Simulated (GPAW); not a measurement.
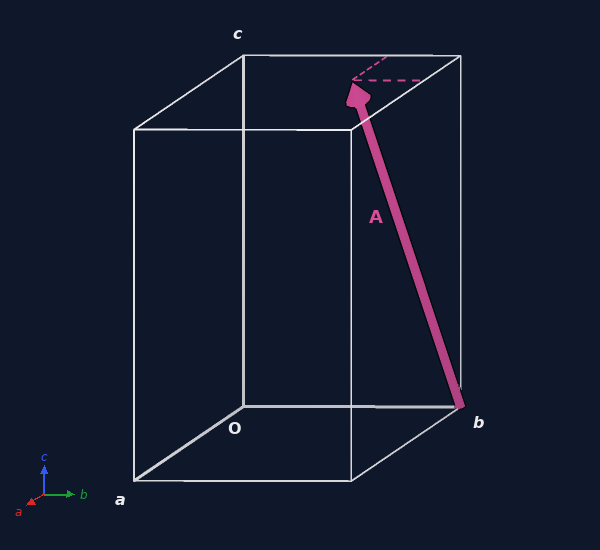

Crystal: HfTe2, a cell listed in the Materials Project, as set up for an electronic-structure calculation. The arrow starts at a corner of the unit cell and ends on its surface; where a tip isn't a corner, dashed lines run from it parallel to the axes. The drawing is computed from the coordinates (standard cell, symmetry found to 0.002 Å).

a = 3.992 Å, b = 3.992 Å, c = 7.032 Å, α = 90.00°, β = 90.00°, γ = 120.00°.

Question: Index the direction.

Answer: Arrow A runs from (0, 1, 0) to (1/3, 2/3, 1), so [1 −1 3], in four indices [1 −1 0 3].

Question: How long is the vector ua + vb + wc?

Answer: 22.201 Å.

Question: In P-3m1, No. 164, how many directions are equivalent to A (Laue class -3m, both senses counted)?

Answer: 6.

Timing: a run of the PBE single point behind this (3 atoms in its input) took 61 s (wall time) on one thread of Intel Xeon Platinum 8259CL (Skylake/Cascade Lake). The host was shared with other jobs, which can slow a run.
